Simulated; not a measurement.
A series of calculations on Ga₁₆SnAs₁₅ and related structures

### Relaxation

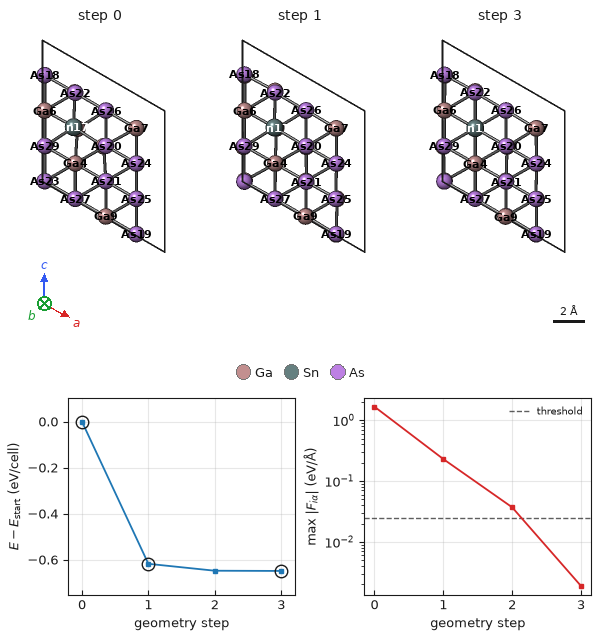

Frames of a relaxation of a defect cell of composition Ga16SnAs15, marked on the history of the run. A ball-and-stick model of the cell of the calculation (origin shifted), seen along the b axis.

Case: Sn on a As site (c), charge +0, atoms relaxed at the host's cell.

Method: DFT LDA, scalar-relativistic, plane waves, PAW. (plane-wave cutoff 420 eV; k-point mesh 3 × 3 × 3; occupations gaussian; smearing width 0.02 eV; collinear spin; atoms relaxed in a fixed cell; force threshold 0.025 eV/Å; at most 45 steps)

Q: Describe the path.

A: After 3 geometry steps the energy has fallen by 0.649 eV per cell of the calculation. The largest force component goes from 1.7 to 0.0019 eV/Å. The atom that moves furthest is a Ga atom (0.25 Å along [2 0 1]). Largest moves by element: Ga 0.25 Å, Sn 0.12 Å, As 0.04 Å. The lattice vectors keep their values. Among the contacts that change: Ga–Sn 2.356 → 2.523 Å, As–Ga 2.565 → 2.417 Å, Ga–Sn 2.392 → 2.523 Å, As–Ga 2.526 → 2.417 Å. Among the angles between lasting bonds that change: Sn–Ga–As 116.4° → 107.9°, As–Ga–As 103.1° → 111.0°, Ga–Sn–Ga 101.6° → 109.4°. The program noted that the starting moments weren't kept. Cost: 21 min on 4 threads of Intel(R) Xeon(R) Processor @ 2.10GHz (Emerald Rapids), with other jobs on the host, peak memory 5.8 GiB. From step 0 to 1: a Ga atom moves most (0.19 Å), energy −0.618 eV per cell of the calculation. From step 1 to 3: a Ga atom moves most (0.08 Å), energy −31.0 meV per cell of the calculation.

```json
{"step": "0", "E − E(0), meV/atom": "0.00", "largest force component, eV/Å": "1.6668"}
{"step": "1", "E − E(0), meV/atom": "-19.30", "largest force component, eV/Å": "0.2299"}
{"step": "2", "E − E(0), meV/atom": "-20.24", "largest force component, eV/Å": "0.0370"}
{"step": "3", "E − E(0), meV/atom": "-20.27", "largest force component, eV/Å": "0.0019"}
```

### Relaxation

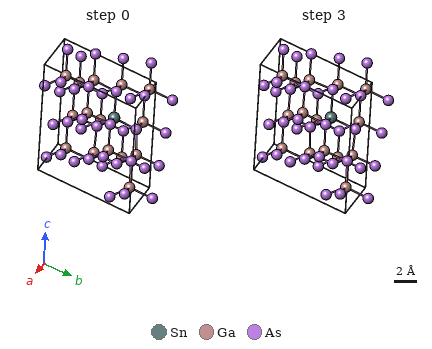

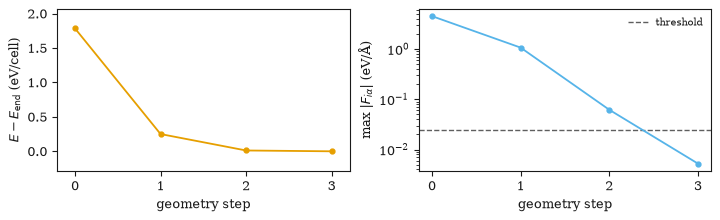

First and last geometry of a relaxation of a defect cell of composition Ga₁₅SnAs₁₆, with the history of the run. A ball-and-stick model of the cell of the calculation (origin shifted), seen slightly off an axis.

Case: Sn on a Ga site (a), charge +0, atoms relaxed at the host's cell.

All numbers below come from DFT PBEsol, scalar-relativistic, plane waves, PAW. (plane-wave cutoff 420 eV; k-point mesh 3 × 3 × 3; occupations gaussian; smearing width 0.02 eV; collinear spin; atoms relaxed in a fixed cell; force threshold 0.025 eV/Å; at most 45 steps)

> What do the curves and the structures tell?

It converged. The largest move is that of an As atom, 0.31 Å roughly along [−1 −1 −1]. By element the largest moves are As 0.31 Å, Sn 0.12 Å, Ga 0.05 Å. The lattice vectors keep their values. Some distances before and after: As–Sn 2.186 → 2.612 Å, As–Sn 2.400 → 2.612 Å, As–Sn 2.453 → 2.612 Å, As–Ga 2.589 → 2.446 Å. Among the angles between lasting bonds that change: Ga–As–Ga 103.1° → 112.6°, Sn–As–Ga 115.1° → 106.1°, As–Ga–As 112.7° → 105.3°. The energy falls by 1.786 eV per cell of the calculation in 3 geometry steps. Largest force component: 4.5 eV/Å at the start, 0.0052 eV/Å at the end. The program noted that the starting moments weren't kept.

### Defect

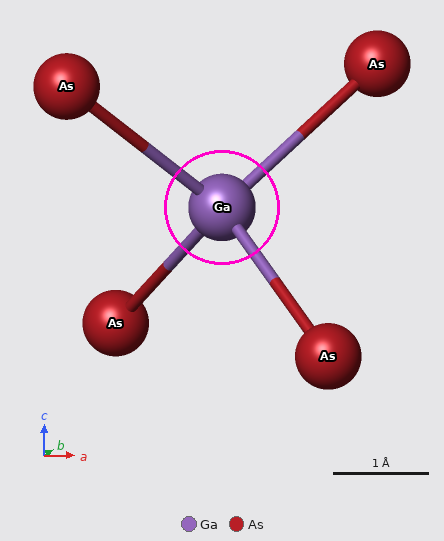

Perfect GaAs. Style: ball-and-stick. Shown: the atoms within 3.3 Å of one point, slightly off an axis.

These are results of DFT LDA, scalar-relativistic, plane waves, PAW, not measurements. Settings: plane-wave cutoff 420 eV; k-point mesh 3 × 3 × 3; occupations gaussian; smearing width 0.02 eV; no spin polarisation. The cell is small and the k-mesh coarse, so the numbers are rough. A uniform background neutralises the charged cell. The axes drawn are those of the host's conventional cell.

A gallium atom is replaced by tin at the ringed place, in charge state +1. The supercell has 16 sites, and the atoms are relaxed at the host's cell.

> Predict the relaxed surroundings of the defect.

In the host the Ga atom has 4 As at 2.43 Å; the Sn atom ends with 4 As at 2.56 Å. Of the host's atoms, an arsenic atom moves furthest from its site, by 0.13 Å.

The relaxed defect, seen from the same direction:

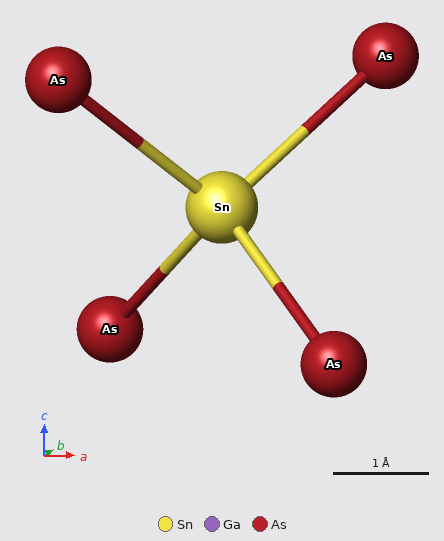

### Defect

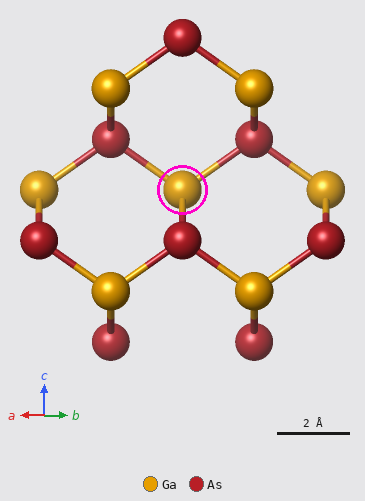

Perfect GaAs. A ball-and-stick model of the atoms within 5.4 Å of one point, in a slice 4.2 Å thick across the line of sight, seen along [110].

Computed with an electronic-structure code, DFT PBEsol, scalar-relativistic, plane waves, PAW. (plane-wave cutoff 420 eV; k-point mesh 3 × 3 × 3; occupations gaussian; smearing width 0.02 eV; collinear spin) The cell is small and the k-mesh coarse, so the numbers are rough. The axes drawn are those of the host's conventional cell.

A gallium atom is replaced by tin at the ringed place, in charge state 0. The supercell has 32 sites, and the atoms are relaxed at the host's cell.

> Predict the relaxed surroundings of the defect.

In the host the Ga atom has 4 As at 2.45 Å; the Sn atom ends with 4 As at 2.61 Å. Of the host's atoms, an arsenic atom moves furthest from its site, by 0.16 Å.

The relaxed defect, seen from the same direction:

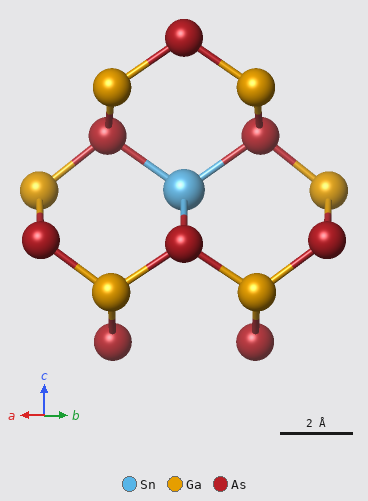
